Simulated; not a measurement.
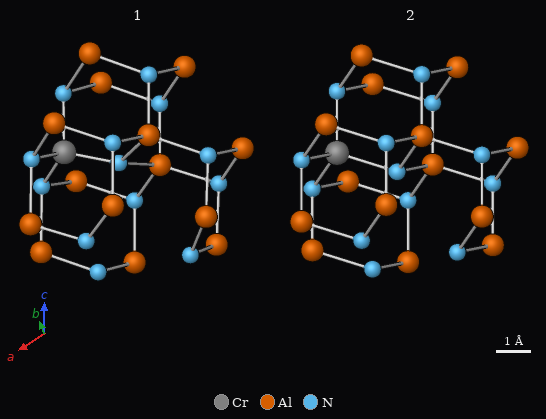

Two geometries of a defect cell of composition Al$_{14}$CrN$_{16}$, drawn at one scale. One is the start of a relaxation, the other its converged end. A ball-and-stick model of the atoms within 4.2 Å of the atom that moves most (axes of the conventional cell (2 times the calculation's cell) (origin shifted)), seen from a free direction. Lengths and directions refer to the drawn axes.

The calculation used DFT PBE, scalar-relativistic, plane waves, PAW. Settings: plane-wave cutoff 420 eV; k-point mesh 2 × 2 × 2; occupations gaussian; smearing width 0.02 eV; mesh shifted by (0.5, 0.5, 0.5); collinear spin; atoms relaxed in a fixed cell; force threshold 0.02 eV/Å; at most 60 steps.

Which one is relaxed?

Structure 1 is the relaxed one. Case: Cr on a Al site beside a Al vacancy, charge +0, atoms relaxed. Over 8 geometry steps the energy falls by 1.534 eV per cell of the calculation. The largest force component goes from 2.3 to 0.013 eV/Å. The atom that moves furthest is an N atom (0.32 Å along [1 0 2]). Largest moves by element: N 0.32 Å, Al 0.10 Å, Cr 0.02 Å. The cell stays as it was. Near-neighbour distances that change, for instance: Cr–N 1.907 → 1.677 Å, Al–N 1.907 → 2.059 Å, Al–N 1.907 → 2.028 Å, Cr–N 1.907 → 1.797 Å. Bond angles that change, for instance: N–Al–N 109.5° → 99.3°, Cr–N–Al 109.5° → 118.8°, Al–N–Al 109.5° → 115.7°. The program noted that the starting moments weren't kept. Cost: 38 s on 4 threads of AMD EPYC 9R45 96-Core Processor (Zen 5), on a shared host, peak memory 1.2 GiB.

Limits of the set-up: the periodic images lie only 7.6 Å apart, so the values are limited by the cell's size.
